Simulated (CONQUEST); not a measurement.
**A series of single points on La3In**

System: La3In (Pm-3m, 4 atoms in the cell).
Method: Kohn-Sham DFT of a periodic cell, PBE, PseudoDojo NC PBE, no spin polarisation (CONQUEST 1.3).

The 7 runs differ only in the geometry, by an even scaling of the cell at fixed fractional positions. The structure derives from an entry of the Crystallography Open Database.

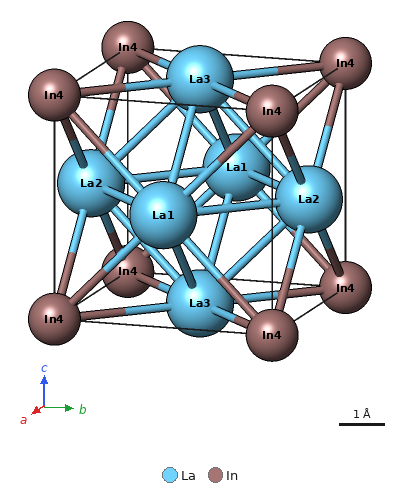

Figure 1. The structure of run 4 (ball-and-stick view of the cell of the calculation, seen slightly off an axis; atoms are numbered from 1 in the order of the input).

## Input of run 4
```
IO.Title La3In
IO.Coordinates coords.dat
IO.FractionalAtomicCoords T
IO.Iprint 2
IO.Iprint_init 1
General.NumberOfSpecies 2
General.PseudopotentialType hamann
AtomMove.TypeOfRun static
AtomMove.FullStress T
Grid.PointsAlongX 48
Grid.PointsAlongY 48
Grid.PointsAlongZ 48
DM.SolutionMethod diagon
Diag.MPMesh T
Diag.GammaCentred T
Diag.MPMeshX 5
Diag.MPMeshY 5
Diag.MPMeshZ 5
Diag.kT 0.00183747
minE.SCTolerance 1e-6
SC.MaxIters 100
IO.AtomChargeOutput T
%block ChemicalSpeciesLabel
1 138.910 La
2 114.820 In
%endblock
```

Command:
```bash
OMP_NUM_THREADS=1 Conquest
```

Lattice vectors (Å) and fractional positions of run 4:
```
   5.110000    0.000000    0.000000
   0.000000    5.110000    0.000000
   0.000000    0.000000    5.110000
La  0.000000  0.500000  0.500000
La  0.500000  0.000000  0.500000
La  0.500000  0.500000  0.000000
In  0.000000  0.000000  0.000000
```

Run 3 has the same physical settings and fractional positions; its lattice vectors (Å) are:
```
   5.075704    0.000000    0.000000
   0.000000    5.075704    0.000000
   0.000000    0.000000    5.075704
```

## Results, with one run withheld

| run | volume per atom (Å³) | free energy per atom, from the lowest run given (meV) | pressure (GPa) |
| --- | --- | --- | --- |
| 1 | 31.357 | 44.25 | 4.73 |
| 2 | 32.024 | 26.61 | 3.73 |
| 3 | 32.691 | ? | ? |
| 4 | 33.358 | 6.12 | 1.60 |
| 5 | 34.025 | 1.04 | 0.78 |
| 6 | 34.693 | 0.00 | −0.29 |
| 7 | 35.360 | 2.82 | −0.88 |

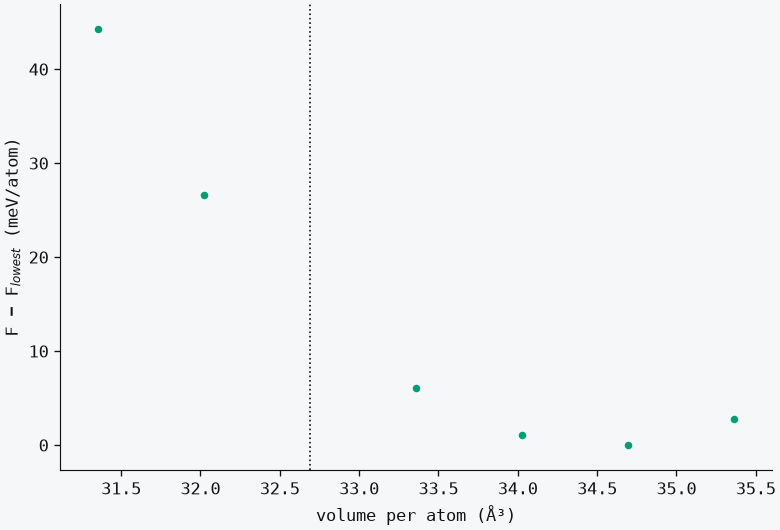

Figure 2. Free energy per atom of the runs given; the dotted line marks run 3.

Estimate the energy of run 3 from the others.

A cubic polynomial in V^(−2/3) (the Birch–Murnaghan form), fitted to the 6 runs given, misses them by at most 0.40 meV per atom. With x = V^(−2/3) − 0.09638 Å⁻², it reads F = 5.1285 + 4756.3 x + 1.12e+06 x² − 6.9113e+06 x³ (meV per atom). At run 3 it gives 14.20 meV per atom, and the run itself gives 14.07. The slope of the fit gives a pressure −dF/dV of 2.53 GPa there, and the run prints 2.28 GPa. The two needn't agree exactly: the fit is approximate, and the printed stress carries an error of its own. The fit has its minimum at 34.535 Å³ per atom, where V d²F/dV² gives 42.7 GPa: the bulk modulus at this level, since symmetry fixes the shape and the positions.

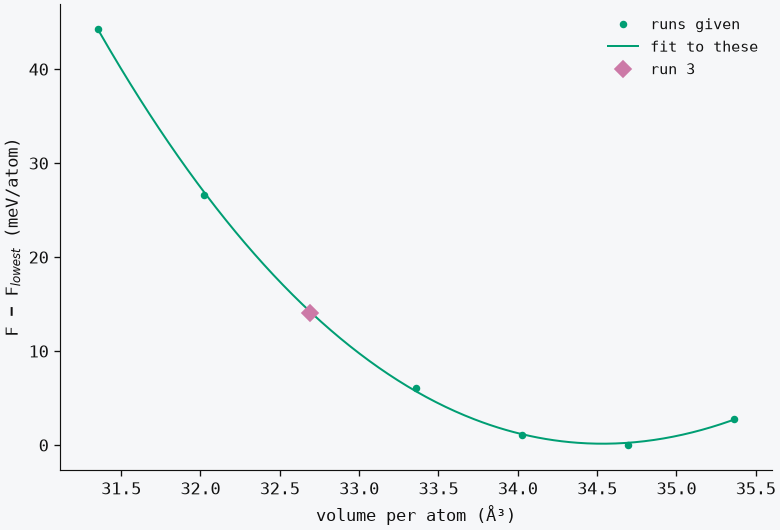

Figure 3. The fit and the withheld run.

## Some lines of the output (run 3)
```
[...]
          DFT Total Energy                 :      -171.751200999507290 Ha
          Free Energy (E-TS)               :      -171.756454341719092 Ha
          DFT Total Energy                 :      -171.753354203337466 Ha
          Free Energy (E-TS)               :      -171.755895955739931 Ha
          DFT Total Energy                 :      -171.754415867438126 Ha
          Free Energy (E-TS)               :      -171.755904894079265 Ha
          DFT Total Energy                 :      -171.754421779651835 Ha
          Free Energy (E-TS)               :      -171.755904014652344 Ha
          DFT Total Energy                 :      -171.754424750632950 Ha
          Free Energy (E-TS)               :      -171.755903675657407 Ha
          DFT Total Energy                 :      -171.754424059538394 Ha
      | Free Energy as E-TS      =      -171.755903675657407 Ha
      |* DFT total energy        =      -171.754424059538394 Ha
    force: Average pressure:      2.28469382 GPa
```

Notes: With a small basis of atomic orbitals these values can differ much from converged plane-wave results.

Cost: 7 timed runs behind this (PBE equation of state) took 71 to 87 s of wall time each (median 81 s), on one thread of AMD EPYC 7B13 (Zen 3). The hosts were shared with other jobs, which can slow a run.
